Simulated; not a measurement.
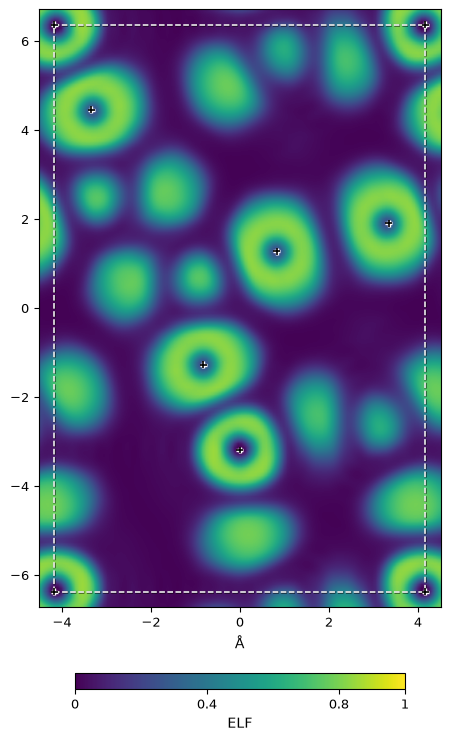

The ELF on a plane through atoms (crosses mark nuclei in the plane).

Computed with DFT PBE, scalar-relativistic, plane waves, PAW.

Candidates:
A. Zr9CrO20 (cell with a defect), a = 8.34 Å, b = 8.34 Å, c = 8.34 Å, α = 99.66°, β = 114.59°, γ = 114.59°. Spin-polarised.
B. ZrO2, a = 8.34 Å, b = 8.34 Å, c = 8.34 Å, α = 99.66°, β = 114.59°, γ = 114.59°. Space group I4₁/amd; a cell that goes back to a database of computed crystals (as listed there, or changed since), not necessarily the ambient phase.

Q: Which system is this?

A: Candidate B: ZrO2 on the (011) plane of the calculation cell, which holds Zr and O. Zr–O (2.08 Å): the ELF peaks at about 0.85 in the valence shell of O, 0.6 Å from its nucleus, and drops to about 0.20 between the two atoms: no shared electron pair shows on this line.

Wall time of the runs with 30 atoms in the input: PBE single point, 11 s on 4 threads of Arm Neoverse N1; PBE relaxation, 2.9 min on 4 threads of Arm Neoverse V1. The times give a sense of scale, and aren't a controlled comparison. The hosts were shared, and the program was a development build.
